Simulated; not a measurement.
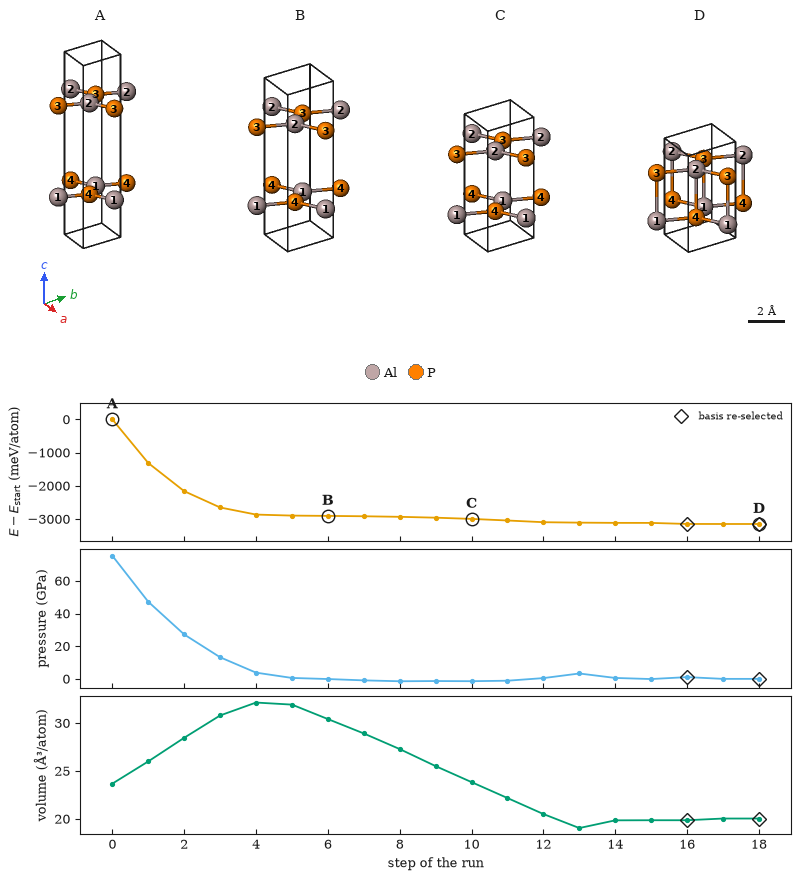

Frames of a relaxation of solid AlP (a generated structure, set up in P6_3/mmc) (coarse preliminary run), marked on the history of the run. The picture is a ball-and-stick view of the cell of the calculation, seen slightly off an axis.

Case: B → Al, N → P on all its sites, cell and atoms relaxed.

The calculation used DFT PBE, scalar-relativistic, plane waves, PAW.

Input
```yaml
crystal:
  lattice:
    - [3.2054108156, 0.0, 0.0]
    - [-1.6027054078, 2.7759671958, 0.0]
    - [0.0, 0.0, 10.6454373289]
  atoms:
    - { symbol: Al, position: [0.3333333333, 0.6666666667, 0.25] }
    - { symbol: Al, position: [0.6666666667, 0.3333333333, 0.75] }
    - { symbol: P, position: [0.3333333333, 0.6666666667, 0.75] }
    - { symbol: P, position: [0.6666666667, 0.3333333333, 0.25] }
basis:
  ecutwfc: 420
kpoints:
  mp_grid: { grid: [6, 6, 2] }
hamiltonian:
  xc: pbe
scf:
  occupations: { method: gaussian, width: 0.1 }
output:
  forces: true
  stress: true
  eigenvalues: true
relax:
  adjacent_minimum: "off"
  f_tol: 0.05
  max_steps: 60
  cell: { stress_tol: 0.5 }
```

Command:
```bash
dft run input.yaml --threads 1 --pin off --max-ram 2560MiB --backend cpu --events-out ev --progress --plain --runs-dir out
```

Q: Describe the path.

A: After 16 accepted moves (18 points after the start) the energy has fallen by 3148 meV per atom. All forces vanish by symmetry, so only the cell relaxes. The pressure goes from 75.36 to 0.01 GPa. At 2 points the geometry stayed and the basis and grid were re-selected for the new cell (energy shift of 31.3 meV per atom at most each time). No atom moves by more than 0.005 Å relative to the cell. The volume changes by −15.4 %, with a = b 3.205 → 4.062 Å (+26.7 %), c 10.645 → 5.610 Å (−47.3 %). Among the contacts that change: Al1–P3 5.323 → 2.805 Å, Al1–P4 1.851 → 2.345 Å. The space group stays P6_3/mmc (No. 194). Cost: 50 s on 1 thread of Intel(R) Xeon(R) Processor @ 2.50GHz (Skylake/Cascade Lake), on a shared host, peak memory 0.36 GiB. From step 0 to 6: volume +28.5 %, energy −2905 meV per atom. From step 6 to 10: volume −21.6 %, energy −90.5 meV per atom. From step 10 to 18: volume −15.9 %, energy −153 meV per atom.

```
step  E − E(0), meV/atom  pressure, GPa  volume, Å³/atom                      note
   0                0.00          75.36           23.681                          
   1            -1312.96          47.20           26.002                          
   2            -2160.29          27.19           28.468                          
   3            -2650.88          13.23           30.798                          
   4            -2864.85           3.83           32.145                          
   5            -2895.40           0.58           31.930                          
   6            -2904.53          -0.09           30.422                          
   7            -2915.78          -0.91           28.919                          
   8            -2932.45          -1.44           27.288                          
   9            -2958.42          -1.32           25.509                          
  10            -2995.08          -1.41           23.838                          
  11            -3042.98          -1.11           22.177                          
  12            -3094.56           0.49           20.507                          
  13            -3107.68           3.31           19.044                          
  14            -3114.62           0.58           19.849                          
  15            -3115.78          -0.09           19.860                          
  16            -3147.06           1.10           19.860  same geometry, new basis
  17            -3148.37           0.01           20.038                          
  18            -3148.41           0.01           20.038  same geometry, new basis
```
